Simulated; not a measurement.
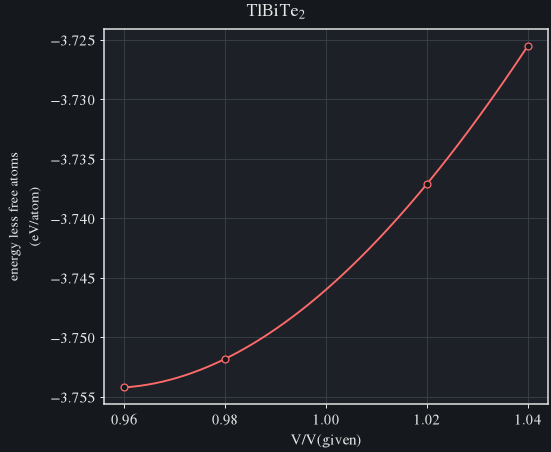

Plotted: energy less free atoms against V/V(given) for TlBiTe₂, space group R-3m (No. 166).

Structure:
```
CELL_PARAMETERS angstrom
2.27640 1.31430 7.96380
-2.27640 1.31430 7.96380
0.00000 -2.62860 7.96380
ATOMIC_POSITIONS crystal
Tl 0.50000 0.50000 0.50000
Bi 0.00000 0.00000 0.00000
Te 0.74066 0.74066 0.74066
Te 0.25934 0.25934 0.25934
```

Calculation: periodic Kohn-Sham DFT of a crystal at fixed atoms, scaled to the stated factor times the given cell; pressure positive in compression, energy less spherical unpolarised free atoms. Level: PBEsol, no spin-orbit coupling.

- method: all-electron LAPW
- relativity: scalar
- k mesh: 8×8×8
- occupations: Fermi–Dirac
- smearing width: 0.03 eV
- basis error target: 0.5 (meV/atom)
- nucleus: Gaussian

V(given) is 35.74 Å³/atom.

From this curve and the settings, what does the calculation give for the pressure at the same points?

The pressure falls from −0.103 GPa at V/V(given) 0.96 to −2.891 GPa at 1.04.

| V/V(given) | pressure (GPa) |
| --- | --- |
| 0.96 | −0.103 |
| 0.98 | −0.928 |
| 1.02 | −2.312 |
| 1.04 | −2.891 |

Caveats: no spin-orbit coupling on heavy atoms; small gap, it may come from the mesh; the volumes run don't bracket the minimum of the energy, so any equilibrium value is extrapolated; the atomic fractions, and in a volume scan the shape, are frozen while scaling, which makes layered, chain and framework solids too stiff.

Time and hardware: 4 timed runs behind this (inputs of 4 atoms) needed 1.8 to 1.9 min of wall time each, on one thread of Arm Neoverse V1. Launch command: `dft run input.yaml --threads 1 --pin off --max-ram 4096MiB --backend cpu --events-out ev --progress --plain --runs-dir out`. The hosts were shared, and the program was a development build.
